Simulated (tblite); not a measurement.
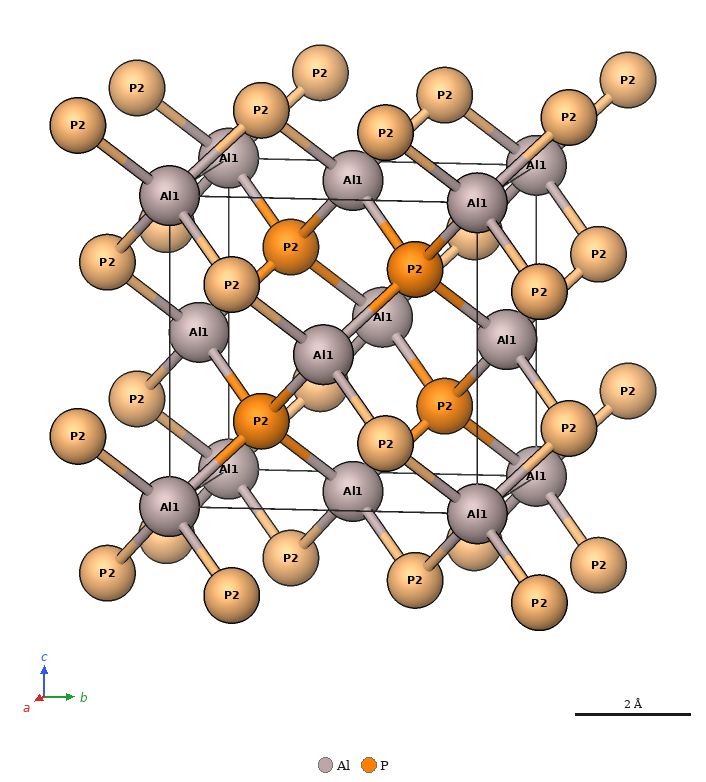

Figure 1. The structure as given in the input (ball-and-stick view of the cell 4 times as large as that of the calculation, set on its symmetry axes, seen slightly off an axis; neighbours outside the cell are drawn fainter; atoms are numbered from 1 in the order of the input). Near neighbours in the crystal (not all of them lie inside the picture): Al has 4 P at 2.37 Å; P has 4 Al at 2.37 Å.

**AlP: single-point calculation**

- system: AlP (2 atoms in the cell)
- method: with the settings of its input (tblite 0.8.0)

The structure derives from an entry of the Crystallography Open Database. The geometry comes from this level: r2SCAN. It belongs to a series of runs on one base structure; here: accuracy = 0.01.

The input
```python
import json
from ase import Atoms
from ase.build import make_supercell
from ase.units import Bohr, GPa, Hartree
from tblite.interface import Calculator

atoms = Atoms(['Al', 'P'],
              cell=[[0.0, 2.739261, 2.739261], [2.739261, 0.0, 2.739261], [2.739261, 2.739261, 0.0]],
              scaled_positions=[[-0.0, 0.0, 0.0], [0.25, 0.25, 0.25]],
              pbc=True)
cluster = make_supercell(atoms, [[-2, 2, 2], [-2, -2, 2], [2, -2, 2]])
calc = Calculator('GFN1-xTB', cluster.numbers, cluster.positions / Bohr, lattice=cluster.cell[:] / Bohr, periodic=cluster.pbc)
calc.set('temperature', 0.02 / Hartree)
calc.set('max-iter', 150)
calc.set('accuracy', 0.01)
res = calc.singlepoint()
levels = res.get('orbital-energies') * Hartree
nv = round(res.get('orbital-occupations').sum() / 2)
cells = len(cluster) // len(atoms)
out = {'energy_per_cell': res.get('energy') * Hartree / cells, 'homo': levels[nv - 1], 'lumo': levels[nv],
       'stress': (-res.get('virial') * Hartree / cluster.get_volume() / GPa).tolist(), 'charges': res.get('charges')[:len(atoms)].tolist(), 'electrons': 2 * nv / cells}
json.dump(out, open('results.json', 'w'))
for key, value in out.items():
    print(key, value)
```

Run on 1 thread of AMD EPYC (Zen 3), 24 GiB of memory available, shared host.

Launched with:
```bash
python run.py
```

The program's output
```
------------------------------------------------------------
  cycle        total energy    energy error   density error
------------------------------------------------------------
      1     -127.0794378995  -1.2716640E+02   4.6185104E-01
      2     -126.2967510210   7.8268688E-01   2.2396397E-01
      3     -125.4252767671   8.7147425E-01   3.1814120E-01
      4     -127.9165174125  -2.4912406E+00   1.8339482E-02
      5     -127.9238295049  -7.3120924E-03   3.4206327E-03
      6     -127.9238709806  -4.1475771E-05   1.5183617E-03
      7     -127.9239687998  -9.7819199E-05   9.0004339E-04
      8     -127.9239836391  -1.4839228E-05   2.1271242E-05
      9     -127.9239836570  -1.7935633E-08   6.3328460E-06
     10     -127.9239836573  -2.9598368E-10   4.9054215E-06
     11     -127.9239836578  -5.3043436E-10   1.0120869E-06
     12     -127.9239836578  -1.8957280E-11   4.1646105E-07
     13     -127.9239836578  -1.0999202E-11   5.3584663E-08
------------------------------------------------------------

 total:                                   9.658 sec
energy_per_cell -108.7809031590173
homo -9.81185221902986
lumo -9.312346144264076
stress [[3.1035022143484405, -1.2573188042116647e-06, 1.2573187288595957e-06], [-1.257318804389177e-06, 3.1035022143484965, 1.2573188386277445e-06], [1.2573187291123857e-06, 1.2573188385057504e-06, 3.1035022143485347]]
charges [0.14393221147489324, -0.1439130966577204]
electrons 8.0
```

Key numbers

| quantity | value |
| --- | --- |
| outcome | converged |
| space group (tolerance 0.01 Å) | F-43m (216) |
| electrons treated | 8 |
| total energy | −108.7809 eV |
| band gap | 0.50 eV |
| pressure | 3.10 GPa |
| wall time | 10 s |
| peak memory | 0.13 GiB |

Settings noted for this run: accuracy = 0.01.
